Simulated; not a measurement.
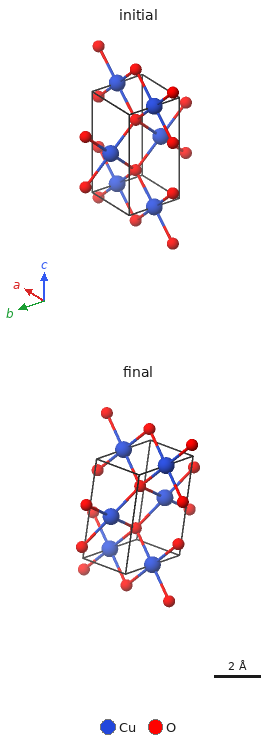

The structure of a crystal of CuO (set up in C2/c) before (top) and after (bottom) a relaxation, at one scale.

The picture is a ball-and-stick view of the cell of the calculation, seen from a free direction.

Case: relaxed at 30 GPa.

Computed with DFT PBE, scalar-relativistic, plane waves, PAW.

Input file:
```yaml
crystal:
  lattice:
    - [1.9483415173, -1.94541673, 0.041508644]
    - [1.9483415173, 1.94541673, 0.041508644]
    - [-0.1102701786, 0.0, 5.0114393363]
  atoms:
    - { symbol: Cu, position: [0.5, 0.0, 0.5] }
    - { symbol: Cu, position: [0.0, 0.5, 0.0] }
    - { symbol: O, position: [0.5002154936, 0.4997845064, 0.25] }
    - { symbol: O, position: [0.4997845064, 0.5002154936, 0.75] }
basis:
  ecutwfc: 420
kpoints:
  mp_grid: { grid: [16, 16, 8] }
hamiltonian:
  xc: pbe
scf:
  occupations: { method: gaussian, width: 0.1 }
output:
  forces: true
  stress: true
  eigenvalues: true
relax:
  adjacent_minimum: "off"
  f_tol: 0.008
  max_steps: 50
  cell: { stress_tol: 0.08, p_target: 30.0 }
```

Launched with:
```bash
dft run input.yaml --threads 1 --pin off --max-ram 2560MiB --backend cpu --events-out ev --progress --plain --runs-dir out
```

### Summarise the run.

The run was cut off at its time limit before the program reported convergence, but its last step already meets the force threshold: the largest component is 0.00041 eV/Å against 0.008 eV/Å. The pressure is within 0.01 GPa of its target. The largest moves relative to the cell, 0.36 Å, are those of O3 and O4. O3 goes along [1 −1 0]. Cu stays in place. The drawn cell changes as follows: a = b 2.754 → 2.739 Å (−0.5 %), c 5.013 → 5.021 Å (+0.2 %), α 90.0° → 100.5°, β 90.0° → 100.5°, γ 89.9° → 75.5°; the volume changes by −6.6 %. Near-neighbour distances that change, for instance: Cu1–O3 1.862 → 1.897 Å. Among the angles between lasting bonds that change: Cu1–O3–Cu2 117.1° → 150.9°, Cu1–O3–Cu2 116.9° → 101.0°, Cu1–O3–Cu2 116.9° → 105.8°. The space group (tolerance 0.01 Å) goes from P4_2/mmc (No. 131) to C2/c (No. 15). Over 15 accepted moves (16 points after the start) the energy rises by 74.8 meV per atom. With the target pressure of 30 GPa, the enthalpy E + pV changes by −42.3 meV per atom. The largest force component goes from 0.0014 to 0.00041 eV/Å. Pressure: 33.50 GPa at the start and 29.99 GPa at the end. The line search rejected the trial step at point 12 of the run, counted from 0.

Timing: the run behind this (4 atoms in its input) was stopped at its time limit after 11 min of wall time on one thread of Arm Neoverse V1, with a peak memory of 0.72 GiB. The host was shared, so the time is rough. The program was a development build.
